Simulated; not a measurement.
## Ir: 6 runs along one coordinate

System: Ir (8 atoms in the cell).
Method: DFT PBEsol, scalar-relativistic, plane waves, PAW, no spin polarisation.

The 6 runs differ only in the geometry, by a shift of atoms along one path in a fixed cell. The shift s is measured from run 4: Ir1 moves along the Cartesian direction (−0.71, 0.71, 0.00). The structure derives from an entry of the Crystallography Open Database.

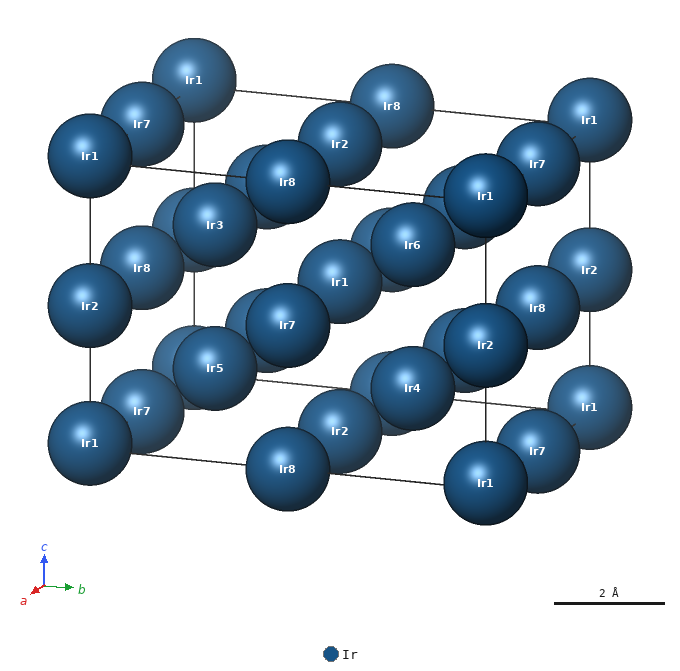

Figure 1. The structure of run 4 (spheres-only view of the cell 2 times as large as that of the calculation, set on its symmetry axes, seen slightly off an axis; atoms are numbered from 1 in the order of the input). An atom can appear more than once, as a periodic image.

## Input of run 4
```yaml
crystal:
  lattice:
    - [-3.8394, 3.8394, 0.0]
    - [-3.8394, 0.0, 3.8394]
    - [0.0, 3.8394, 3.8394]
  atoms:
    - { symbol: Ir, position: [-0.0207192564, 0.0, 0.0] }
    - { symbol: Ir, position: [0.5, 0.0, 0.0] }
    - { symbol: Ir, position: [0.0, 0.5, 0.0] }
    - { symbol: Ir, position: [0.0, 0.0, 0.5] }
    - { symbol: Ir, position: [0.5, 0.5, 0.0] }
    - { symbol: Ir, position: [0.5, 0.0, 0.5] }
    - { symbol: Ir, position: [0.0, 0.5, 0.5] }
    - { symbol: Ir, position: [0.5, 0.5, 0.5] }
basis:
  ecutwfc: 420
kpoints:
  mp_grid: { grid: [12, 12, 12] }
hamiltonian:
  xc: pbesol
scf:
  occupations: { method: gaussian, width: 0.15 }
output:
  forces: true
  stress: true
  eigenvalues: true
```

Command:
```bash
dft run input.yaml --threads 2 --pin off --max-ram 5120MiB --backend cpu --events-out ev --progress --plain --runs-dir out
```

Run 3 differs from it as follows:
```diff
-    - { symbol: Ir, position: [-0.0207192564, 0.0, 0.0] }
+    - { symbol: Ir, position: [-0.0310880931, 0.0, 0.0] }
```

## Results, with one run withheld

```csv
run,shift s of Ir1 (Å),"free energy per atom, from the lowest run given (meV)",pressure (GPa),force along the path (eV/Å)
1,−0.2250,115.77,3.14,6.334
2,−0.1688,76.37,1.32,4.919
3,−0.0563,?,?,?
4,0.0000,8.81,−2.02,1.691
5,0.0562,0.00,−2.48,0.826
6,0.3375,46.15,−0.14,−3.698
```

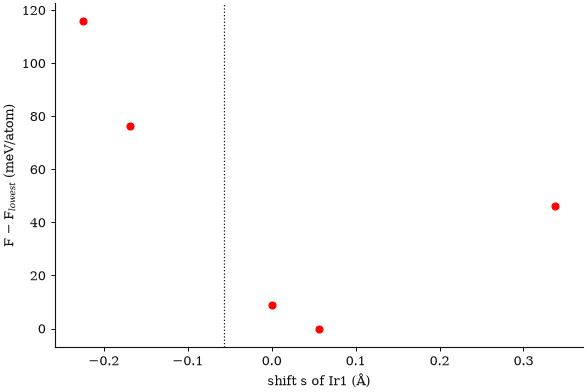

Figure 2. Free energy per atom of the runs given; the dotted line marks run 3.

Estimate the energy of run 3 from the others.

A cubic polynomial in the coordinate, fitted to the 5 runs given, misses them by at most 0.40 meV per atom. With x = s − 0.0000, it reads F = 8.4144 − 204.94 x + 1099.5 x² − 477.4 x³ (meV per atom). At run 3 it gives 23.52 meV per atom, and the run itself gives 23.98. The slope of the fit gives a force −dF/ds of 2.666 eV/Å along the path (summed over the atoms that move), and the printed forces give 2.637 eV/Å. The fit has its minimum at s = 0.0997 Å.

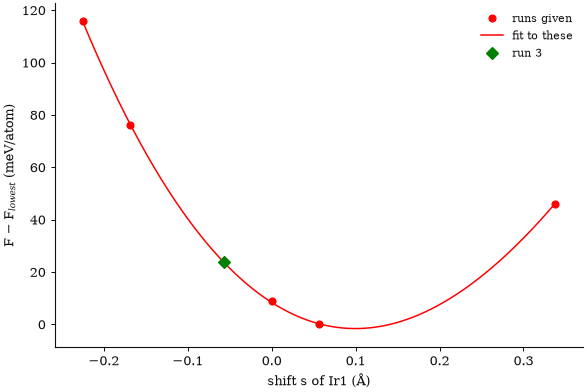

Figure 3. The fit and the withheld run.

## Output, shortened to warnings, some set-up lines, iterations and results (run 3)
```
Basis set: ecut = 420 eV, 2229 PW (Γ), exchange–correlation on 80×80×80 points (8 copies of the dense FFT grid, shifted against one another)
Symmetry: 4 space group operations
k-points: 280 of 1728 (time reversal used)
Initial density: superposition of atomic densities (neutral atoms: chi_scale 0, normalization atom), corrected by the library's trained network
[...]
SCF iter   1: F=—  HF=-94392.089097 eV  |F-HF|=—  |Δ(HF+E_count)|=         —  Δρ=6.01e-3  dr2=1.92e-2  ethr=1.77e-3  ⟨swp⟩=5.1  Hψ=72748  notcnv=0  defer=80
SCF iter   2: F=—  HF=-94392.092257 eV  |F-HF|=—  |Δ(HF+E_count)|=   3.16e-3  Δρ=3.28e-3  dr2=5.41e-3  ethr=1.41e-5  ⟨swp⟩=2.0  Hψ=33439  notcnv=0  defer=80
SCF iter   3: F=—  HF=-94392.092221 eV  |F-HF|=—  |Δ(HF+E_count)|=   3.58e-5  Δρ=2.88e-4  dr2=6.29e-5  ethr=3.98e-6  ⟨swp⟩=2.0  Hψ=31646  notcnv=0  defer=80
SCF iter   4: F=—  HF=-94392.092223 eV  |F-HF|=—  |Δ(HF+E_count)|=   2.32e-6  Δρ=6.17e-5  dr2=4.32e-6  ethr=4.63e-8  ⟨swp⟩=2.1  Hψ=33354  notcnv=0  defer=80
SCF iter   5: F=—  HF=-94392.092223 eV  |F-HF|=—  |Δ(HF+E_count)|=   5.72e-7  Δρ=1.43e-5  dr2=2.49e-7  ethr=3.17e-9  ⟨swp⟩=2.0  Hψ=31682  notcnv=0  defer=80
SCF iter   6: F=-94392.092222 eV  HF=-94392.092222 eV  |F-HF|=7.83e-9  |Δ(HF+E_count)|=   4.65e-8  Δρ=3.15e-6  dr2=1.29e-8  ethr=7.35e-11  ⟨swp⟩=7.6  Hψ=80461  notcnv=0
SCF 1 converged in 6 iterations: F = -94392.092222 eV  dr2 = 1.29e-8
SCF converged after 6 iterations
Free energy (F): -94392.092222 eV
Harris-Foulkes:  -94392.092222 eV  (|F-HF|=7.83e-9)
Internal energy: -94392.007034 eV  (E = F + TS)
E sigma→0 (E₀):  -94392.049628 eV
Entropy (-TS):   -0.085188 eV (-10.649 meV/atom)
Fermi energy:    25.662956 eV
--- Per-component energies (eV) ---
  E_band       = -684.899674
  E_kinetic    = 4986.422197
  E_local      = -8560.713621  (includes V_loc(G=0)·N_el)
  E_nonlocal   = 606.580750
  E_hartree    = 3278.615157
  E_xc         = -2132.671256
  E_vxc        = -2398.461356  (∫ρ·V_xc dr)
  E_paw        = -72709.734866  (= ΣΔE_a)
  E_vpaw       = -1875.955138  (= ΣTr[D̂ρ^β])
  E_aug_tail   = 0.000438  (compensation charges beyond the density's cutoff)
  E_ewald      = -19862.628113
  E_core_change = 2.122278  (= ΣΔE_core)
  E_smearing   = -0.085188  (= −TS)
  E_closure    = 0.000000  (closes the sum)
  Σ components = -94392.092222   (vs F -94392.092222, Δ=0.00e0)
--- Forces (eV/Å), atoms counted from 1 ---
  atom   1  Ir    -1.86473089     1.86473089     0.00000000
  atom   2  Ir     0.85361595    -0.85361595     0.00000000
  atom   3  Ir     0.37520829    -0.07869668    -0.36472883
  atom   4  Ir     0.07869668    -0.37520829    -0.36472883
  atom   5  Ir     0.07869668    -0.37520829     0.36472883
  atom   6  Ir     0.37520829    -0.07869668     0.36472883
  atom   7  Ir     0.01243481    -0.01243481     0.00000000
  atom   8  Ir     0.09086745    -0.09086745     0.00000000
  max |Σ_I F_I| component: 2.75e-6 eV/Å
--- Stress (GPa, compression-positive) ---
       -1.050863      -1.233608       0.000000
       -1.233608      -1.050863       0.000000
        0.000000       0.000000      -1.616714
  P = ⅓ Tr σ = -1.2395 GPa (-12.395 kbar)
```

Notes: Spin–orbit coupling is left out, which matters for Ir.

Cost: 6 timed runs behind this (PBEsol single point; inputs of 8 atoms) needed 60 to 68 s of wall time each (median 64 s), on 2 threads of AMD EPYC 7R43 (Zen 3). The hosts were shared, so the times are rough. The program was a development build.
